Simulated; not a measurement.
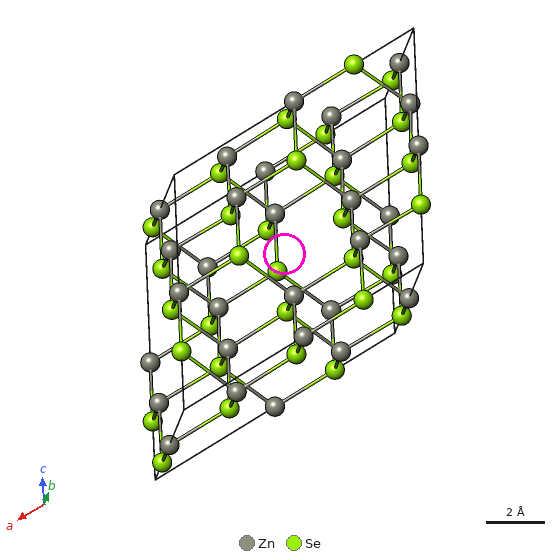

We look at a ball-and-stick model of the crystal from a general direction. One supercell is framed, with atoms on its boundary repeated. The host is ZnSe, in a cell of 32 sites, and the cell is neutral. A ring marks the defect's site.

Describe the defect.

A zinc vacancy. Around the empty site lie four Se at about 2.4 Å.

Computed with an electronic-structure code, DFT PBE, scalar-relativistic, plane waves, PAW. Settings: wavefunction cutoff 420 eV, Brillouin-zone sampling on a 2×2×2 mesh, Gaussian smearing of 0.02 eV, collinear spins.

Is there a net moment in the defective cell?

Yes, 2.0 μB in the cell.

The atoms were relaxed in the host's cell with DFT PBE, scalar-relativistic, plane waves, PAW.

Timing: the PBE relaxation behind this (31 atoms in its input) took 3.6 min (wall time) on 8 threads of Arm Neoverse V2, with a peak memory of 6.7 GiB. The machine was shared with other jobs. The program was a development build.
